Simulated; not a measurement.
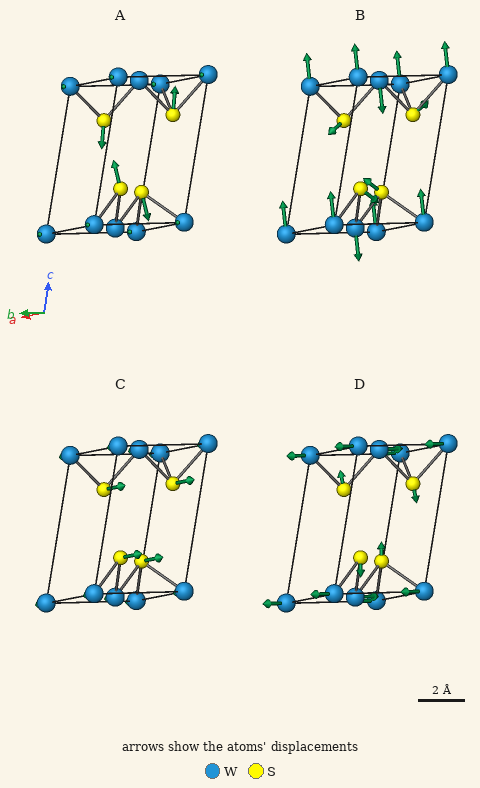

Four modes of a crystal of WS2 at the zone centre of a doubled cell, in no order (one member of each degenerate set). The green arrows are the displacements of the atoms (eigenvector over the root of the mass), of arbitrary overall length and sign. A ball-and-stick model of the cell of the calculation, seen from a free direction.

Method: DFT PBEsol, scalar-relativistic, plane waves, PAW. Set-up: plane-wave cutoff 420 eV; k-point mesh 10 × 6 × 10; occupations gaussian; smearing width 0.05 eV; no spin polarisation.

Frequencies are those without the non-analytic (LO–TO) term.

> Order them from the lowest to the highest frequency (imaginary ones first).

B (140 cm⁻¹), D (177 cm⁻¹), C (354 cm⁻¹), A (405 cm⁻¹). B, non-degenerate: Atoms of one kind move against one another, with no net shift of any sublattice; it mainly bends the S–W bonds; the kinetic energy is shared as W 81 %, S 19 %. D, non-degenerate: Atoms of one kind move against one another, with no net shift of any sublattice; it mainly bends the S–W bonds; the kinetic energy is shared as W 90 %, S 10 %. C, doubly degenerate: The S sublattice moves against the W sublattice, along a of the drawn cell; the kinetic energy is shared as S 74 %, W 26 %. A, non-degenerate: Atoms of one kind move against one another, with no net shift of any sublattice; it stretches short S–W bonds (2.40 Å); the kinetic energy is shared as S 91 %, W 9 %.

Limits of the set-up: without a dispersion correction the spacing of layers or molecules that only dispersion holds together is unreliable.

Timing: the PBEsol phonon run behind this took 5.1 min on 2 threads of Intel Xeon 6975P-C (Granite Rapids), with a peak memory of 1.2 GiB. Launch command: `dft run input.yaml --threads 2 --pin off --max-ram 5120MiB --backend cpu --events-out ev --progress --plain --runs-dir out`. The host was shared, and the program was a development build.
